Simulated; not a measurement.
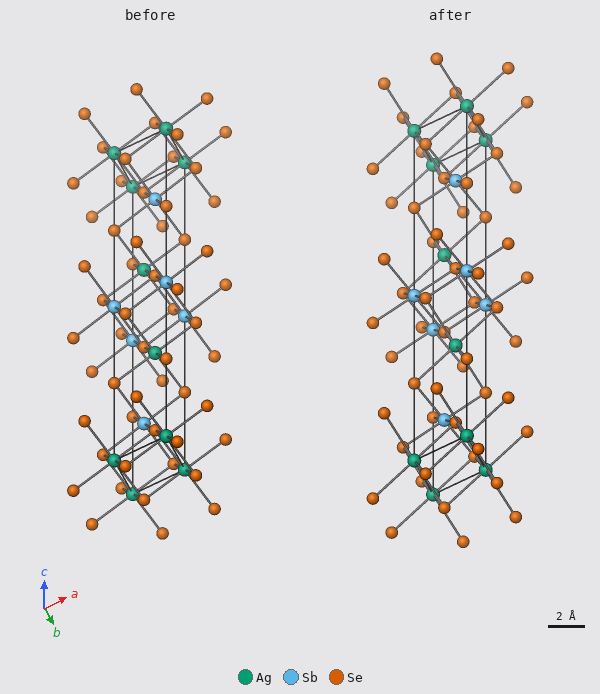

Left: a symmetric starting cell of AgSbSe2. Right: the same structure after one change, at the same scale. A ball-and-stick model of the conventional cell (3 times the calculation's cell), seen from a free direction. Lengths and directions refer to the drawn axes.

Level of theory: DFT PBEsol, scalar-relativistic, plane waves, PAW. Settings: plane-wave cutoff 420 eV; k-point mesh 12 × 12 × 12; occupations gaussian; smearing width 0.1 eV; no spin polarisation.

> Which change leads from the left to the right?

The cell is strained by +7.3 % along c and +1.3 % across it (volume +10.0 %) and the Se atoms are displaced by 0.38 Å relative to the cell. No relaxation follows. The starting cell wasn't computed here and needn't be at equilibrium, so pressure and forces aren't due to the change alone.

> What does the change do?

The pressure is −1.2 GPa (not all of it need come from the change, since the unchanged cell can be under pressure at this level too). The principal stresses (compression positive) are −1.8 GPa along c and −1.0 GPa across it. The largest forces, 1.8 eV/Å, act on 2 Se atoms of the calculation's cell. The forces point straight back along the displacements (cosine −1.00). Among the bonded contacts that change: Ag–Se 2.858 → 3.184 Å, Sb–Se 2.897 → 2.782 Å. The space group stays R-3m (No. 166).

Run time: the PBEsol single point behind this (4 atoms in its input) took 75 s on one thread (processor not recorded). Launch command: `dft run input.yaml --threads 1 --pin off --max-ram 1331MiB --backend cpu --events-out ev --progress --plain --runs-dir out`. The program was a development build.
